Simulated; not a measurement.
# Geometry relaxation, with input and output: TiSi$_{6}$ (part 1 of 3)

System: TiSi$_{6}$ (slab, 7 atoms in the cell).
Method: DFT PBEsol, scalar-relativistic, plane waves, PAW, spin-polarised.

The structure derives from an entry of the Crystallography Open Database. The input holds or restrains some coordinates. It belongs to a series of runs on one base structure; here: Ti put at a top Si site. Figures and captions count atoms from 1; the log counts them from 0 in places.

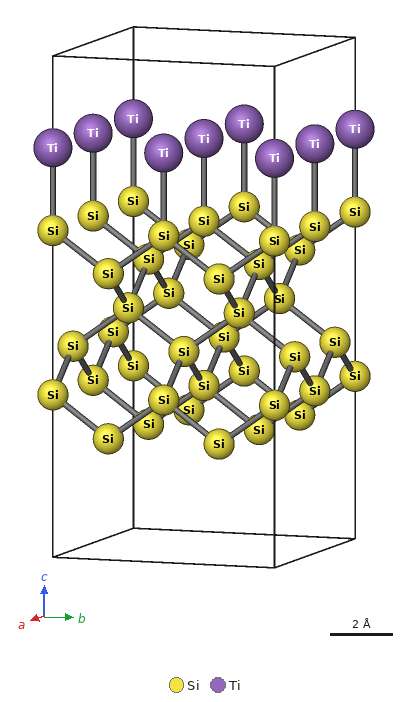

Figure 1. The input geometry (ball-and-stick view of the 2 × 2 repeat of the cell, with the vacuum cut short, seen slightly off an axis). An atom can appear more than once, as a periodic image.

Input file:
```yaml
crystal:
  lattice:
    - [3.8417168286, 0.0, 0.0]
    - [0.0, 3.8417168286, 0.0]
    - [0.0, 0.0, 25.7912600522]
  atoms:
    - { symbol: Si, position: [0.0, 0.5, 0.3295690084] }
    - { symbol: Si, position: [0.0, 0.0, 0.3822322752] }
    - { symbol: Si, position: [0.5, 0.0, 0.4348955421] }
    - { symbol: Si, position: [0.5, 0.5, 0.4872505127] }
    - { symbol: Si, position: [0.0, 0.5, 0.5400001606] }
    - { symbol: Si, position: [0.0, 0.0, 0.5916358895] }
    - { symbol: Ti, position: [0.0, 0.0, 0.6970979721], spin: 2.0 }
basis:
  ecutwfc: 420
kpoints:
  mp_grid: { grid: [8, 8, 1] }
hamiltonian:
  xc: pbesol
scf:
  occupations: { method: gaussian, width: 0.05 }
output:
  forces: true
  eigenvalues: true
  populations: true
  write_density: true
  write_potential: true
  elf: true
  volumetric_format: npy
magnetization:
  spin_polarized: true
relax:
  adjacent_minimum: "off"
  f_tol: 0.03
  max_steps: 70
  constraints: [{ sites: [0, 1, 2] }]
efield:
  axis: 3
  dipole_correction: true
  ramp_width: 0.04
```

Machine: 2 threads of Intel Xeon (Granite Rapids), 192 GiB of memory available, shared host.

Launch command:
```bash
dft run input.yaml --threads 2 --pin off --max-ram 5120MiB --backend cpu --events-out ev --progress --plain --runs-dir out
```

Log:
```
Engine: dft, x86_64-unknown-linux-gnu
Pseudopotentials: kind: paw
Pseudopotential: Si, paw, valence charge 4, recommended cutoff 420 eV (normal), Si.paw
Pseudopotential: Ti, paw, valence charge 12, recommended cutoff 420 eV (normal), Ti.paw
Functional definition: PBEsol
  exchange = pbesol_x
  correlation = pbesol_c
Crystal: 7 atoms, lattice volume = 380.648 Å³
Basis set: ecut = 420 eV, 7511 PW (Γ), exchange–correlation on 54×54×360 points (8 copies of the dense FFT grid, shifted against one another)
Bands: 26, of which v1, the nominal top of the filled ones, is band 18 counted from 1 (17 counted from 0)
Symmetry: 4 space group operations
k-points: 25 of 64
Non-local potential: Si, projectors of the file, l = 0: 2, l = 1: 2, l = 2: 2
Non-local potential: Ti, projectors of the file, l = 0: 3, l = 1: 2, l = 2: 3, l = 3: 1
PAW form: soft (Blöchl's): semilocal exchange-correlation on the pseudo side does not see the compensation charge
PAW frozen core: Si, regenerated for the run's functional, and the local potential with it (the file was generated under x = pbe(κ = 0.804, μ = 0.2195149727645171), c = pbe(β = 0.06672455060314922))
PAW frozen core: Ti, regenerated for the run's functional, and the local potential with it (the file was generated under x = pbe(κ = 0.804, μ = 0.2195149727645171), c = pbe(β = 0.06672455060314922))
PAW one-centre angular grid: Si, 110 points (default); XC on 64 Gauss nodes
PAW one-centre angular grid: Ti, 590 points (default); XC on 64 Gauss nodes
Initial density: superposition of atomic densities (neutral atoms: chi_scale 0, normalization atom)
Starting moments: Σ|m| = 2 μB on 1 of 7 sites
Initial wavefunctions: pseudopotential atomic-orbital guess
Functional: x = pbesol(κ = 0.804, μ = 0.12345679012345678), c = pbesol(β = 0.046)
SCF iter   1: F=—  HF=-6198.086545 eV  |F-HF|=—  |Δ(HF+E_count)|=         —  Δρ=1.66e-2 (↑1.66e-2 ↓1.36e-2)  dr2=2.73e1  dr2_m=9.63e-2  M=1.806 μB ∫|m|=2.079 μB  β_m=1.00  ethr=3.10e-3  p=0.000 e·Å  D=1.19e-6 V/Å  ΔV_dip=-0.00 eV  dr2_dipole=1.38e1  V_vac-E_F(+/−)=5.86/5.86 eV  ⟨swp⟩=9.6  Hψ=8404  notcnv=0
Mixer restart at iter 1: flushing history
efield: sawtooth ramp at fractional position 0.9933 (placed from the atoms, in the widest stretch of the axis that holds none; the zero of the levels goes with the place), width 0.0400; the density the first Hamiltonian is built on has a dipole p = 0.000 e·Å; the dipole correction subtracts the counter field D = 1.19e-6 V/Å, which shifts the + side's vacuum level by -0.00 eV against the − side's; the planar-averaged density in the ramp window peaks in size at 1.4e-6 e/Å³
preconditioner: auto → LDOS  [metal: Δε(μ)=0.031 eV  Ē_g=6.211 eV  σ=0.050 eV  W_gap=0.33  n_scr=42 (ndim 8)  ℏωp=10.1 eV  f_vac=0.461  D(μ)=4.68/eV (n_scr^D=12)]
spin=Collinear: LDOS preconditioning applied to the charge; magnetization (m = ρ↑ − ρ↓) channel mixes plain (no charge-response kernel on spin).
SCF iter   2: F=—  HF=-6196.967440 eV  |F-HF|=—  |Δ(HF+E_count)|=    1.12e0  Δρ=1.02e-2 (↑9.71e-3 ↓1.02e-2)  dr2=1.06e1  dr2_m=5.58e-3  M=1.925 μB ∫|m|=2.240 μB  β_m=0.52  ethr=3.10e-3  p=0.062 e·Å  D=2.96e-2 V/Å  ΔV_dip=-0.76 eV  dr2_dipole=5.08e0  V_vac-E_F(+/−)=5.09/5.85 eV  ⟨swp⟩=2.5  Hψ=2113  notcnv=0  defer=85
density mixer auto → msr1: a metal under ldos (density of states about μ 1.30 of a free-electron gas's, 42 screened modes)
SCF iter   3: F=—  HF=-6196.342610 eV  |F-HF|=—  |Δ(HF+E_count)|=   6.25e-1  Δρ=7.23e-3 (↑7.23e-3 ↓5.44e-3)  dr2=4.54e0  dr2_m=1.12e-1  M=2.258 μB ∫|m|=2.578 μB  β_m=0.67  ethr=3.10e-3  p=0.188 e·Å  D=8.95e-2 V/Å  ΔV_dip=-2.31 eV  dr2_dipole=3.25e0  V_vac-E_F(+/−)=3.33/5.64 eV  ⟨swp⟩=4.1  Hψ=2915  notcnv=0  defer=101
SCF iter   4: F=—  HF=-6196.332471 eV  |F-HF|=—  |Δ(HF+E_count)|=   1.01e-2  Δρ=3.16e-3 (↑3.16e-3 ↓2.84e-3)  dr2=7.48e-2  dr2_m=2.86e-2  M=2.409 μB ∫|m|=2.632 μB  β_m=0.75  ethr=3.10e-3  p=0.145 e·Å  D=6.88e-2 V/Å  ΔV_dip=-1.77 eV  dr2_dipole=1.15e-2  V_vac-E_F(+/−)=3.81/5.59 eV  ⟨swp⟩=2.2  Hψ=1853  notcnv=0  defer=83
SCF iter   5: F=—  HF=-6196.369553 eV  |F-HF|=—  |Δ(HF+E_count)|=         —  Δρ=2.08e-3 (↑2.08e-3 ↓1.76e-3)  dr2=3.86e-2  dr2_m=1.13e-2  M=2.611 μB ∫|m|=2.770 μB  β_m=0.75  ethr=2.08e-4  p=0.143 e·Å  D=6.81e-2 V/Å  ΔV_dip=-1.76 eV  dr2_dipole=1.60e-2  V_vac-E_F(+/−)=3.77/5.53 eV  ⟨swp⟩=2.9  Hψ=1963  notcnv=0  defer=93
SCF iter   6: F=—  HF=-6196.374952 eV  |F-HF|=—  |Δ(HF+E_count)|=   5.40e-3  Δρ=7.40e-4 (↑5.77e-4 ↓7.40e-4)  dr2=9.90e-2  dr2_m=5.78e-4  M=2.674 μB ∫|m|=2.808 μB  β_m=0.86  ethr=1.07e-4  p=0.144 e·Å  D=6.86e-2 V/Å  ΔV_dip=-1.77 eV  dr2_dipole=6.53e-2  V_vac-E_F(+/−)=3.73/5.50 eV  ⟨swp⟩=2.0  Hψ=1577  notcnv=0  defer=93  recentre
SCF iter   7: F=—  HF=-6196.374063 eV  |F-HF|=—  |Δ(HF+E_count)|=   8.89e-4  Δρ=9.22e-4 (↑9.22e-4 ↓5.28e-4)  dr2=1.18e-2  dr2_m=1.63e-3  M=2.739 μB ∫|m|=2.870 μB  β_m=0.76  ethr=1.07e-4  p=0.151 e·Å  D=7.19e-2 V/Å  ΔV_dip=-1.85 eV  dr2_dipole=7.06e-3  V_vac-E_F(+/−)=3.63/5.48 eV  ⟨swp⟩=2.0  Hψ=1508  notcnv=0  defer=93
SCF iter   8: F=—  HF=-6196.374498 eV  |F-HF|=—  |Δ(HF+E_count)|=   4.35e-4  Δρ=1.50e-4 (↑1.50e-4 ↓1.22e-4)  dr2=4.17e-4  dr2_m=5.29e-5  M=2.783 μB ∫|m|=2.908 μB  β_m=0.85  ethr=3.27e-5  p=0.156 e·Å  D=7.42e-2 V/Å  ΔV_dip=-1.91 eV  dr2_dipole=3.23e-4  V_vac-E_F(+/−)=3.55/5.47 eV  ⟨swp⟩=2.0  Hψ=1797  notcnv=0  defer=92
SCF iter   9: F=—  HF=-6196.374857 eV  |F-HF|=—  |Δ(HF+E_count)|=   3.60e-4  Δρ=9.13e-5 (↑9.13e-5 ↓5.74e-5)  dr2=2.56e-4  dr2_m=1.50e-5  M=2.809 μB ∫|m|=2.932 μB  β_m=0.87  ethr=1.16e-6  p=0.157 e·Å  D=7.47e-2 V/Å  ΔV_dip=-1.93 eV  dr2_dipole=1.97e-4  V_vac-E_F(+/−)=3.54/5.47 eV  ⟨swp⟩=2.4  Hψ=2139  notcnv=0  defer=92
SCF iter  10: F=—  HF=-6196.374943 eV  |F-HF|=—  |Δ(HF+E_count)|=   8.54e-5  Δρ=5.35e-5 (↑5.35e-5 ↓3.14e-5)  dr2=5.90e-5  dr2_m=5.62e-6  M=2.823 μB ∫|m|=2.945 μB  β_m=0.94  ethr=7.12e-7  p=0.157 e·Å  D=7.48e-2 V/Å  ΔV_dip=-1.93 eV  dr2_dipole=4.18e-5  V_vac-E_F(+/−)=3.53/5.46 eV  ⟨swp⟩=2.4  Hψ=1782  notcnv=0  defer=92
SCF iter  11: F=—  HF=-6196.374978 eV  |F-HF|=—  |Δ(HF+E_count)|=         —  Δρ=5.04e-5 (↑5.04e-5 ↓1.64e-5)  dr2=6.77e-5  dr2_m=2.69e-6  M=2.834 μB ∫|m|=2.956 μB  β_m=0.94  ethr=1.64e-7  p=0.158 e·Å  D=7.50e-2 V/Å  ΔV_dip=-1.93 eV  dr2_dipole=3.58e-5  V_vac-E_F(+/−)=3.53/5.46 eV  ⟨swp⟩=2.1  Hψ=1909  notcnv=0  defer=92
SCF iter  12: F=-6196.374970 eV  HF=-6196.374983 eV  |F-HF|=1.31e-5  |Δ(HF+E_count)|=   5.25e-6  Δρ=1.98e-5 (↑1.98e-5 ↓7.03e-6)  dr2=1.08e-5  dr2_m=4.39e-7  M=2.839 μB ∫|m|=2.961 μB  ethr=6.25e-8  p=0.158 e·Å  D=7.50e-2 V/Å  ΔV_dip=-1.93 eV  dr2_dipole=4.08e-6  V_vac-E_F(+/−)=3.53/5.46 eV  ⟨swp⟩=21.0  Hψ=13380  notcnv=0
SCF 1 converged in 12 iterations: F = -6196.374970 eV  dr2 = 1.08e-5
  greatest PAW one-centre occupation: 0.999 electrons in one spin orbital (limit 2), on the Ti atom at site 6 (counted from 0), in its partial waves of l = 0
relax step   1: F+E_penalty+E_count = -6196.37497012 eV  Δ(F+E_penalty+E_count) = +0.000e0 eV  max|allowed force component| = 1.171e0 eV/Å  Δτ_max = 0.0000 Å  (12 SCF iters, dr2 threshold 2.25e-5 eV, accepted)
Initial density: handed on by an earlier stage of this run
Starting moments: Σ|m| = 2 μB on 1 of 7 sites; this step starts from the density that it was given
Initial wavefunctions: those handed on with the density
iter 1 solved again at ethr=6.30e-4 eV; its pass at ethr=3.10e-3 eV (dr2=2.27e-1 eV) is discarded
SCF iter   1: F=—  HF=-6196.534037 eV  |F-HF|=—  |Δ(HF+E_count)|=         —  Δρ=4.61e-3 (↑4.61e-3 ↓3.40e-3)  dr2=2.24e-1  dr2_m=4.17e-2  M=2.549 μB ∫|m|=2.760 μB  β_m=1.00  ethr=6.30e-4  p=0.158 e·Å  D=7.50e-2 V/Å  ΔV_dip=-1.93 eV  dr2_dipole=1.13e-3  V_vac-E_F(+/−)=3.57/5.51 eV  ⟨swp⟩=1.1  Hψ=5346  notcnv=0  defer=64
efield: sawtooth ramp at fractional position 0.9933 (handed on by an earlier solve), width 0.0400; the density the first Hamiltonian is built on has a dipole p = 0.158 e·Å; the dipole correction subtracts the counter field D = 7.50e-2 V/Å, which shifts the + side's vacuum level by -1.93 eV against the − side's; the planar-averaged density in the ramp window peaks in size at 1.6e-6 e/Å³
preconditioner: auto → LDOS  [metal: Δε(μ)=0.004 eV  Ē_g=5.627 eV  σ=0.050 eV  W_gap=0.05  n_scr=42 (ndim 8)  ℏωp=10.1 eV  f_vac=0.475  D(μ)=6.77/eV (n_scr^D=42)]
spin=Collinear: LDOS preconditioning applied to the charge; magnetization (m = ρ↑ − ρ↓) channel mixes plain (no charge-response kernel on spin).
SCF iter   2: F=—  HF=-6196.544665 eV  |F-HF|=—  |Δ(HF+E_count)|=   1.06e-2  Δρ=1.61e-3 (↑1.61e-3 ↓1.43e-3)  dr2=1.18e-1  dr2_m=3.48e-4  M=2.480 μB ∫|m|=2.722 μB  β_m=0.35  ethr=6.23e-4  p=0.161 e·Å  D=7.64e-2 V/Å  ΔV_dip=-1.97 eV  dr2_dipole=1.66e-3  V_vac-E_F(+/−)=3.54/5.50 eV  ⟨swp⟩=2.1  Hψ=1582  notcnv=0  defer=83
density mixer auto → msr1: a metal under ldos (density of states about μ 1.37 of a free-electron gas's, 42 screened modes)
SCF iter   3: F=—  HF=-6196.526524 eV  |F-HF|=—  |Δ(HF+E_count)|=   1.81e-2  Δρ=1.65e-3 (↑1.30e-3 ↓1.65e-3)  dr2=2.62e-2  dr2_m=6.12e-3  M=2.469 μB ∫|m|=2.724 μB  β_m=0.64  ethr=3.27e-4  p=0.164 e·Å  D=7.78e-2 V/Å  ΔV_dip=-2.01 eV  dr2_dipole=2.21e-3  V_vac-E_F(+/−)=3.49/5.49 eV  ⟨swp⟩=2.3  Hψ=1670  notcnv=0  defer=92
SCF iter   4: F=—  HF=-6196.534093 eV  |F-HF|=—  |Δ(HF+E_count)|=   7.57e-3  Δρ=2.67e-4 (↑2.67e-4 ↓2.55e-4)  dr2=4.42e-4  dr2_m=1.95e-4  M=2.556 μB ∫|m|=2.777 μB  β_m=0.77  ethr=7.28e-5  p=0.163 e·Å  D=7.75e-2 V/Å  ΔV_dip=-2.00 eV  dr2_dipole=3.66e-5  V_vac-E_F(+/−)=3.47/5.47 eV  ⟨swp⟩=2.1  Hψ=1808  notcnv=0  defer=95
SCF iter   5: F=—  HF=-6196.534396 eV  |F-HF|=—  |Δ(HF+E_count)|=   3.02e-4  Δρ=1.45e-4 (↑1.45e-4 ↓1.04e-4)  dr2=7.49e-5  dr2_m=4.55e-5  M=2.568 μB ∫|m|=2.785 μB  β_m=0.84  ethr=1.23e-6  p=0.162 e·Å  D=7.69e-2 V/Å  ΔV_dip=-1.98 eV  dr2_dipole=2.70e-7  V_vac-E_F(+/−)=3.48/5.47 eV  ⟨swp⟩=2.1  Hψ=2040  notcnv=0  defer=95
SCF iter   6: F=—  HF=-6196.534462 eV  |F-HF|=—  |Δ(HF+E_count)|=   6.58e-5  Δρ=3.61e-5 (↑3.61e-5 ↓3.04e-5)  dr2=1.08e-5  dr2_m=2.38e-6  M=2.577 μB ∫|m|=2.790 μB  β_m=0.84  ethr=2.08e-7  p=0.161 e·Å  D=7.65e-2 V/Å  ΔV_dip=-1.97 eV  dr2_dipole=2.85e-6  V_vac-E_F(+/−)=3.49/5.47 eV  ⟨swp⟩=2.2  Hψ=2199  notcnv=0  defer=95
SCF iter   7: F=-6196.534461 eV  HF=-6196.534469 eV  |F-HF|=7.95e-6  |Δ(HF+E_count)|=   7.74e-6  Δρ=2.90e-5 (↑2.90e-5 ↓1.29e-5)  dr2=7.81e-6  dr2_m=1.20e-6  M=2.583 μB ∫|m|=2.794 μB  ethr=3.00e-8  p=0.161 e·Å  D=7.64e-2 V/Å  ΔV_dip=-1.97 eV  dr2_dipole=2.83e-6  V_vac-E_F(+/−)=3.49/5.46 eV  ⟨swp⟩=18.0  Hψ=12840  notcnv=0
SCF 2 converged in 7 iterations: F = -6196.534461 eV  dr2 = 7.81e-6
relax step   2: F+E_penalty+E_count = -6196.53446148 eV  Δ(F+E_penalty+E_count) = -1.595e-1 eV  max|allowed force component| = 6.512e-1 eV/Å  Δτ_max = 0.1486 Å  (7 SCF iters, dr2 threshold 8.57e-5 eV, accepted)
iter 1 solved again at ethr=8.25e-4 eV; its pass at ethr=3.10e-3 eV (dr2=2.97e-1 eV) is discarded
```

Run time: the PBEsol relaxation behind this (7 atoms in its input) took 79 s of wall time on 2 threads of Intel Xeon 6975P-C (Granite Rapids). The machine was shared, so the time is rough. The program was a development build.
